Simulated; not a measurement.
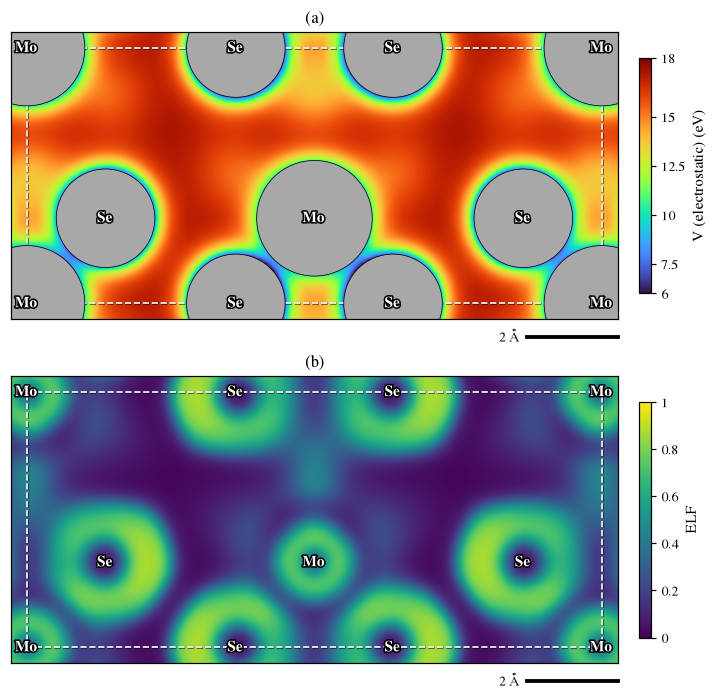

MoSe$_{2}$. (a) electrostatic potential (local pseudopotential plus Hartree) felt by an electron; (b) electron localisation function on the (110) plane of the conventional cell. Grey discs cover the atomic cores in the potential map.

Space group P6₃/mmc; not relaxed (largest force 1.0 eV/Å); computed pressure about −8 GPa in this cell; computed without spin polarisation; PAW files of the earlier set (soft_1).

Theory: DFT LDA+D3(BJ), scalar-relativistic, plane waves, PAW.

In a PAW calculation such maps are meaningful between the atoms, not at the nuclei.

> Describe what can be read from this map.

Atoms in the plane: Mo and Se. Mo–Se (2.54 Å): the ELF is about 0.50 at the midpoint. The features right at Mo lie inside the PAW spheres, where the map follows smoothed inner orbitals and isn't to be read closely. Outside the cores the potential energy rises away from the atoms and is highest about 2.3 Å from the nearest atoms; its zero is arbitrary.

> Does the calculation make it a metal, or give it a gap?

It is gapped, with a Kohn–Sham gap of 0.63 eV on the k-point mesh (the band edges may lie off the mesh, which would make the gap smaller).

Timing: the LDA+D3(BJ) single point behind this (6 atoms in its input) took 37 s of wall time on 2 threads of Arm Neoverse N1, with a peak memory of 0.62 GiB. Launch command: `dft run input.yaml --threads 2 --pin off --max-ram 4096MiB --backend cpu --events-out ev --progress --plain --runs-dir out`. The host was shared, and the program was a development build.
